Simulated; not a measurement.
# NbC (Niobocarbide): response to strain, displacements and fields, part 2 of 3

Aim: for NbC (Niobocarbide), relax the cell, tighten the relaxation for response calculations, get the zone-centre modes and compute the elastic constants.

DFT LDA, scalar-relativistic, plane waves, PAW. The steps go on from the part before.

## (5) Tight relaxation for the response runs, with the smearing for a metal

Response functions are second derivatives at a minimum, so forces and stress are first brought close to zero on the mesh and occupations that the response runs use.

File input.yaml:

```yaml
crystal:
  lattice:
    - [0.0, 2.2135153193, 2.2135153193]
    - [2.2135153193, 0.0, 2.2135153193]
    - [2.2135153193, 2.2135153193, 0.0]
  atoms:
    - { symbol: Nb, position: [0.0, 0.0, 0.0] }
    - { symbol: C, position: [0.5, 0.5, 0.5] }
basis:
  ecutwfc: 420
kpoints:
  mp_grid: { grid: [16, 16, 16] }
hamiltonian:
  xc: lda
scf:
  occupations: { method: fermi_dirac, width: 0.15 }
output:
  forces: true
  stress: true
  eigenvalues: true
relax:
  adjacent_minimum: "off"
  f_tol: 0.001
  max_steps: 60
  cell: { stress_tol: 0.01 }
```

Launch:

```sh
$ dft run input.yaml --threads 1 --pin off --max-ram 2560MiB --backend cpu --events-out ev --progress --plain --runs-dir out
```

Standard output (excerpt; [...] marks lines left out):

```text
Warning: RAYON_NUM_THREADS=1 ignored (pool sized by the plan → 1); use --threads N
[...]
Pseudopotentials: kind: paw
Pseudopotential: Nb, paw, valence charge 13, recommended cutoff 420 eV (normal), Nb.paw
Pseudopotential: C, paw, valence charge 4, recommended cutoff 420 eV (normal), C.paw
Functional definition: SPW92
[...]
Crystal: 2 atoms, lattice volume = 21.691 Å³
Basis set: ecut = 420 eV, 411 PW (Γ)
[...]
  F+E_penalty+E_count = -4686.86592541 eV   max|allowed force component| = 1.709e-30 eV/Å   (the final SCF, on the basis selected at the relaxed cell)
  cell:  # Å, volume = 21.7040 Å³
    - [-3.1846075205597437e-34, 2.2139621036933463, 2.2139621036933463]
    - [2.2139621036933463, 7.133520846053825e-34, 2.2139621036933463]
    - [2.2139621036933463, 2.2139621036933463, 5.987062138652318e-34]
  atoms:
    - { symbol: Nb, position: [-8.142815437129184e-38, 7.788779983365843e-38, 2.7614765395718063e-37] }
    - { symbol: C, position: [0.5, 0.5, 0.5] }
```

It took 5.7 s on 1 thread of an x86-64 CPU, shared host; peak memory 0.42 GiB.

Step by step:

| step | E - E(step 1) (eV/cell) | largest force component (eV/Å) | pressure (GPa) | volume (Å³) |
| --- | --- | --- | --- | --- |
| 1 | 0.0000 | 0.0000 | 0.20 | 21.69 |
| 2 | 0.0000 | 0.0000 | -0.10 | 21.71 |
| 3 | 0.0000 | 0.0000 | 0.00 | 21.70 |
| 4 | 0.0000 | 0.0000 | 0.00 | 21.70 |

Step 1 is the start. Step 4 repeats the geometry before it on a plane-wave basis chosen anew for that cell, so its energy need not be comparable with the rows above.

Lengths and angles in the start's conventional setting:

|  | before | after | change |
| --- | --- | --- | --- |
| a (Å) | 4.427 | 4.428 | 0.0 % |
| b (Å) | 4.427 | 4.428 | 0.0 % |
| c (Å) | 4.427 | 4.428 | 0.0 % |
| volume (Å³/atom) | 10.85 | 10.85 | +0.1 % |
| shortest distance (Å) | 2.214 | 2.214 | 0.0 % |
| space group (0.01 Å) | Fm-3m | Fm-3m | same |

The run keeps the 48 symmetry operations of the start, so it could not have lowered the symmetry.

## (6) Linear response at Γ

File input.yaml:

```yaml
crystal:
  lattice:
    - [0.0, 2.2139621037, 2.2139621037]
    - [2.2139621037, 0.0, 2.2139621037]
    - [2.2139621037, 2.2139621037, 0.0]
  atoms:
    - { symbol: Nb, position: [0.0, 0.0, 0.0] }
    - { symbol: C, position: [0.5, 0.5, 0.5] }
basis:
  ecutwfc: 420
kpoints:
  mp_grid: { grid: [16, 16, 16] }
hamiltonian:
  xc: lda
scf:
  occupations: { method: fermi_dirac, width: 0.15 }
output:
  eigenvalues: true
phonons:
  method: dfpt
  eigenvectors: true
```

Launch:

```sh
$ dft run input.yaml --threads 1 --pin off --max-ram 2560MiB --backend cpu --events-out ev --progress --plain --runs-dir out
```

Standard output (excerpt; [...] marks lines left out):

```text
Warning: RAYON_NUM_THREADS=1 ignored (pool sized by the plan → 1); use --threads N
[...]
[... 4 set-up lines as earlier in the session ...]
[...]
Crystal: 2 atoms, lattice volume = 21.704 Å³
[...]
  k mesh reduced under 8 symmetry operations, with k and −k counted as one. Each operation leaves every solved perturbation unchanged. A smaller set is not used because it would not reduce the number of displacements times k-points to solve
  ASR residual: 1.005e-3 → 0.000e0 eV/Å²; symmetrization residual: 1.369e-8 eV/Å²
  ASR residual per site (eV/Å²): 1.01e-3 7.18e-5
  Γ frequencies (cm⁻¹): 0.00 0.00 0.00 548.59 548.59 548.59
  non-analytic LO–TO correction: not included (Born effective charges unavailable; polar crystals: no LO–TO splitting at Γ)
```

Wall time 13 s (1 thread of an x86-64 CPU, shared host); peak memory 0.67 GiB.

Optical levels at the zone centre, without the three acoustic modes (i: imaginary):

| cm⁻¹ | meV | modes |
| --- | --- | --- |
| 549 | 68.0 | 3 |

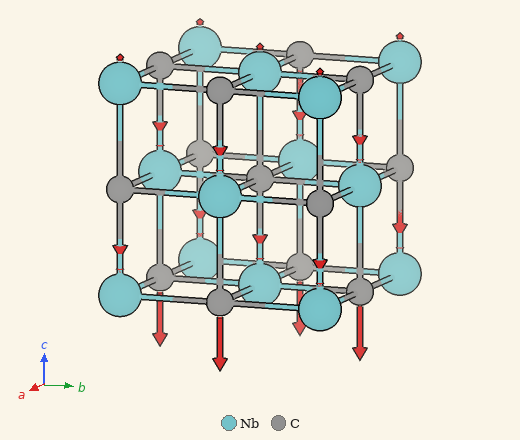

Displacements in the lowest optical mode (549 cm⁻¹), as red arrows in proportion to each atom's move. It is one member of a degenerate level, so its direction within the level is arbitrary.

(Part 2 of 3 ends here.)
